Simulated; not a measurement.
**ZnS: 7 runs along one coordinate**

System: ZnS (P2₁, 4 atoms in the cell).
Method: DFT PBE, scalar-relativistic, plane waves, PAW, no spin polarisation.

The 7 runs differ only in the geometry, by a strain of the cell at fixed fractional positions. Against run 4, the strain is εxy = η. The structure derives from an entry of the Crystallography Open Database.

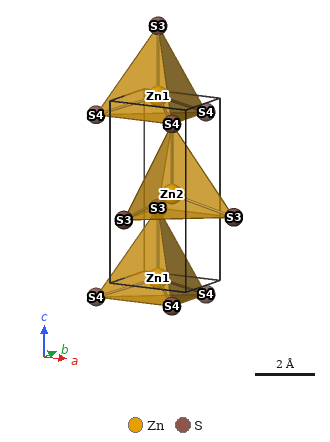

Figure 1. The structure of run 4 (polyhedral view of the cell of the calculation, seen slightly off an axis; polyhedra are completed across the faces of the cell; atoms are numbered from 1 in the order of the input). An atom can appear more than once, as a periodic image.

### Input of run 4
```yaml
crystal:
  lattice:
    - [3.8109987816, 0.0142912454, 0.0]
    - [-1.8931228092, 3.2932761359, 0.0]
    - [0.0, 0.0, 6.234]
  atoms:
    - { symbol: Zn, position: [0.3333333333, 0.6666666667, 0.0] }
    - { symbol: Zn, position: [0.6666666667, 0.3333333333, 0.5] }
    - { symbol: S, position: [0.3333333333, 0.6666666667, 0.385] }
    - { symbol: S, position: [0.6666666667, 0.3333333333, 0.885] }
basis:
  ecutwfc: 420
kpoints:
  mp_grid: { grid: [12, 12, 6] }
hamiltonian:
  xc: pbe
scf:
  occupations: { method: gaussian, width: 0.05 }
output:
  forces: true
  stress: true
  eigenvalues: true
```

Command:
```bash
dft run input.yaml --threads 1 --pin off --max-ram 2560MiB --backend cpu --events-out ev --progress --plain --runs-dir out
```

Run 5 differs from it as follows:
```diff
-    - [3.8109987816, 0.0142912454, 0.0]
-    - [-1.8931228092, 3.2932761359, 0.0]
+    - [3.8109987816, 0.0238187424, 0.0]
+    - [-1.8848717548, 3.2885123874, 0.0]
```

### Results, with one run withheld

| run | strain parameter η (%) | free energy per atom, from the lowest run given (meV) | pressure (GPa) | gap on the mesh (eV) |
| --- | --- | --- | --- | --- |
| 1 | −1.3750 | 1.40 | 2.36 | 2.22 |
| 2 | −0.8750 | 0.28 | 2.34 | 2.24 |
| 3 | −0.1250 | 0.00 | 2.33 | 2.25 |
| 4 | 0.0000 | 0.12 | 2.34 | 2.24 |
| 5 | 0.2500 | ? | ? | ? |
| 6 | 0.3750 | 0.74 | 2.35 | 2.23 |
| 7 | 0.5000 | 1.05 | 2.36 | 2.23 |

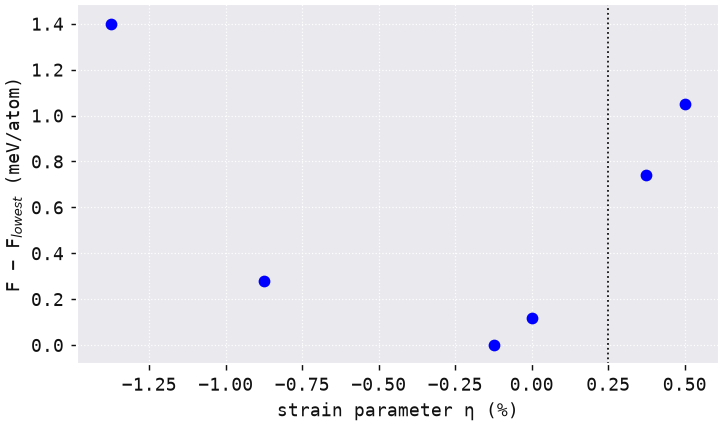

Figure 2. Free energy per atom of the runs given; the dotted line marks run 5.

What should run 5 give?

A cubic polynomial in the coordinate, fitted to the 6 runs given, misses them by under 0.01 meV per atom. With x = η + 0.2500, it reads F = −0.069037 + 0.37221 x + 1.4892 x² − 0.0019571 x³ (meV per atom). At run 5 it gives 0.49 meV per atom, and the run itself gives 0.49. The fit has its minimum at η = −0.3749 %.

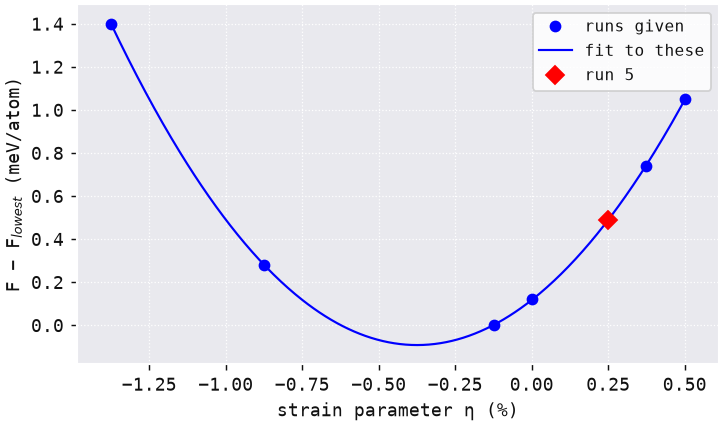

Figure 3. The fit and the withheld run.

### Output, shortened to warnings, some set-up lines, iterations and results (run 5)
```
Basis set: ecut = 420 eV, 1533 PW (Γ), exchange–correlation on 54×54×90 points (8 copies of the dense FFT grid, shifted against one another)
Symmetry: 2 space group operations
k-points: 296 of 864 (time reversal used)
Initial density: superposition of atomic densities (neutral atoms: chi_scale 0, normalization atom), corrected by the library's trained network
[...]
SCF iter   1: F=—  HF=-8445.418080 eV  |F-HF|=—  |Δ(HF+E_count)|=         —  Δρ=5.18e-4  dr2=1.86e-4  ethr=1.77e-3  ⟨swp⟩=5.8  Hψ=30897  notcnv=0
SCF iter   2: F=—  HF=-8445.418388 eV  |F-HF|=—  |Δ(HF+E_count)|=   3.08e-4  Δρ=4.25e-4  dr2=1.13e-4  ethr=5.17e-7  ⟨swp⟩=2.7  Hψ=15322  notcnv=0
SCF iter   3: F=—  HF=-8445.418479 eV  |F-HF|=—  |Δ(HF+E_count)|=   9.12e-5  Δρ=1.81e-4  dr2=1.49e-5  ethr=3.15e-7  ⟨swp⟩=2.0  Hψ=11603  notcnv=0
SCF iter   4: F=—  HF=-8445.418414 eV  |F-HF|=—  |Δ(HF+E_count)|=   6.56e-5  Δρ=7.98e-5  dr2=5.56e-6  ethr=4.13e-8  ⟨swp⟩=2.0  Hψ=11360  notcnv=0
SCF iter   5: F=—  HF=-8445.418413 eV  |F-HF|=—  |Δ(HF+E_count)|=   4.45e-7  Δρ=3.30e-5  dr2=7.49e-7  ethr=1.54e-8  ⟨swp⟩=2.9  Hψ=11489  notcnv=0
SCF iter   6: F=-8445.418414 eV  HF=-8445.418414 eV  |F-HF|=3.89e-8  |Δ(HF+E_count)|=   4.44e-7  Δρ=9.91e-6  dr2=6.14e-8  ethr=2.78e-10  ⟨swp⟩=3.0  Hψ=27932  notcnv=0
SCF 1 converged in 6 iterations: F = -8445.418414 eV  dr2 = 6.14e-8
SCF converged after 6 iterations
Free energy (F): -8445.418414 eV
Harris-Foulkes:  -8445.418414 eV  (|F-HF|=3.89e-8)
Internal energy: -8445.418414 eV  (E = F + TS)
E sigma→0 (E₀):  -8445.418414 eV
Fermi energy:    6.995267 eV
--- Per-component energies (eV) ---
  E_band       = 12.316080
  E_kinetic    = 477.243667
  E_local      = -4081.376803  (includes V_loc(G=0)·N_el)
  E_nonlocal   = 1285.433794
  E_hartree    = 1707.474203
  E_xc         = -469.099729
  E_vxc        = -279.505490  (∫ρ·V_xc dr)
  E_paw        = -4856.931671  (= ΣΔE_a)
  E_vpaw       = -804.422393  (= ΣTr[D̂ρ^β])
  E_aug_tail   = -0.000736  (compensation charges beyond the density's cutoff)
  E_ewald      = -2508.161138
  E_smearing   = -0.000000  (= −TS)
  E_closure    = -0.000000  (closes the sum)
  Σ components = -8445.418414   (vs F -8445.418414, Δ=0.00e0)
--- Forces (eV/Å), atoms counted from 1 ---
  atom   1  Zn    -0.07260647     0.00158696     0.32074320
  atom   2  Zn     0.07260647    -0.00158696     0.32074320
  atom   3  S     -0.09099680     0.00160956    -0.32074989
  atom   4  S      0.09099680    -0.00160956    -0.32074989
  max |Σ_I F_I| component: 1.34e-5 eV/Å
--- Stress (GPa, compression-positive) ---
        3.025913      -0.742159       0.000000
       -0.742159       3.018907       0.000000
        0.000000       0.000000       0.986228
  P = ⅓ Tr σ = 2.3437 GPa (23.437 kbar)
```

Timing: 6 timed runs behind this (PBE single point; inputs of 4 atoms) took 25 to 26 s of wall time each (median 25 s), on one thread of Intel Xeon Platinum 8488C (Sapphire Rapids). The hosts were shared, so the times are rough. The program was a development build.
